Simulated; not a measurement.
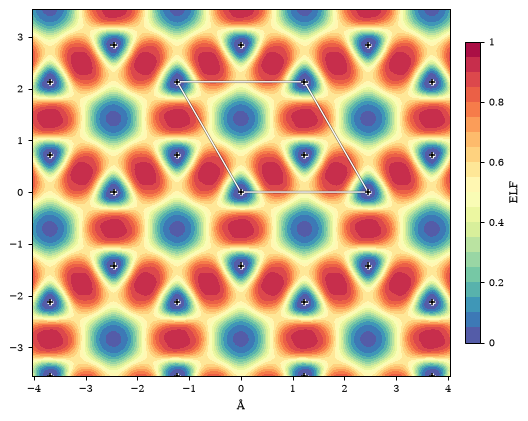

The ELF on a plane through atoms (crosses mark nuclei in the plane).

Theory: DFT PBEsol, scalar-relativistic, plane waves, PAW.

Candidates:
A. C, a = 2.46 Å, b = 2.46 Å, c = 10.79 Å, α = 90.00°, β = 90.00°, γ = 120.00°. Space group R-3m.
B. ZrPt₃, a = 4.00 Å, b = 4.00 Å, c = 4.00 Å, α = 90.00°, β = 90.00°, γ = 90.00°. Space group Pm-3m.

Which candidate gave the map?

Answer. Candidate A: C on the (001) plane of the conventional cell, which holds C. C–C (1.42 Å): the ELF peaks at about 0.95 between the atoms (a covalent bond).

Of two timed runs behind this (PBEsol cell relaxation; inputs of 2 to 4 atoms), the shorter took 35 s of wall time and the longer 92 s, on one thread of Arm Neoverse V1. The hosts were shared with other jobs. The program was a development build.
